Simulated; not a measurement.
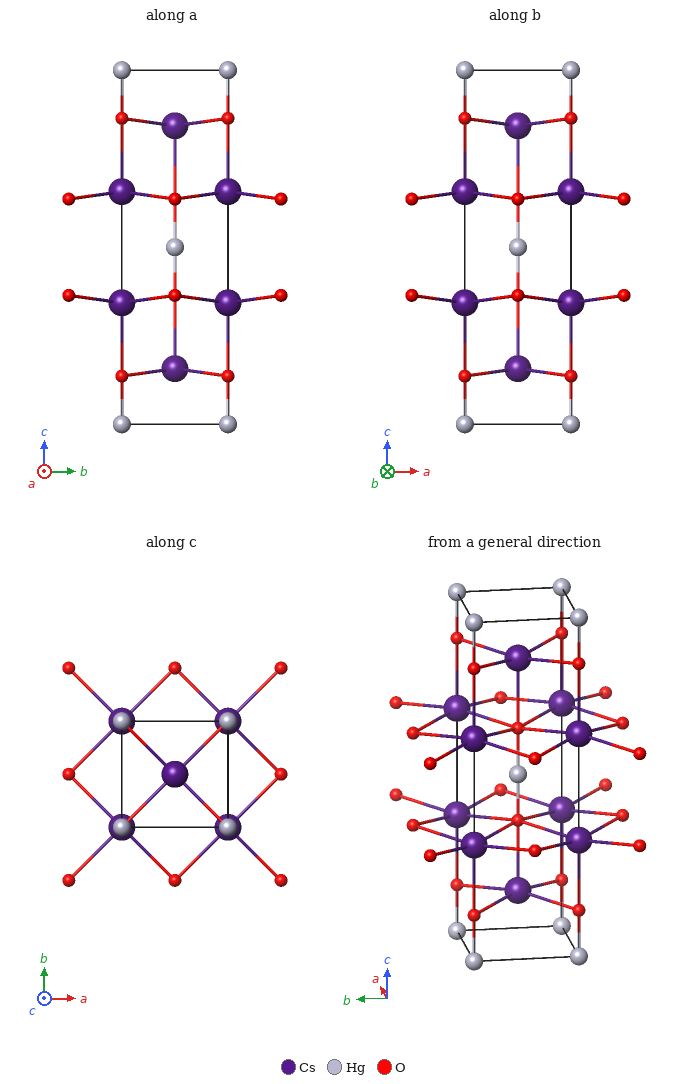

The image is a ball-and-stick drawing of a crystal, viewed along the a axis, along the b axis, along the c axis and from a general direction. The frame is the conventional unit cell; atoms at its boundary are shown with their periodic copies. Some neighbours outside the box are added.

The composition is Cs$_{2}$HgO$_{2}$.

**How many neighbours does Hg have, and of what kind?**

Two O in a linear arrangement.

**What is the coordination of Cs?**

Each Cs has five O in a distorted square pyramidal arrangement.

**What kind of network do the bonds form?**

With all bonds counted the structure is a three-dimensional framework. Leaving out the bonds to Cs, what remains is separate HgO2 groups.

It goes back to a structure as deposited in the Crystallography Open Database. Earlier steps of the study may have refined or changed the cell and positions. The program was used for an electronic-structure calculation on it.

Cost: the PBEsol single point behind this (5 atoms in its input) took 23 s of wall time on one thread (processor not recorded). The program was a development build.
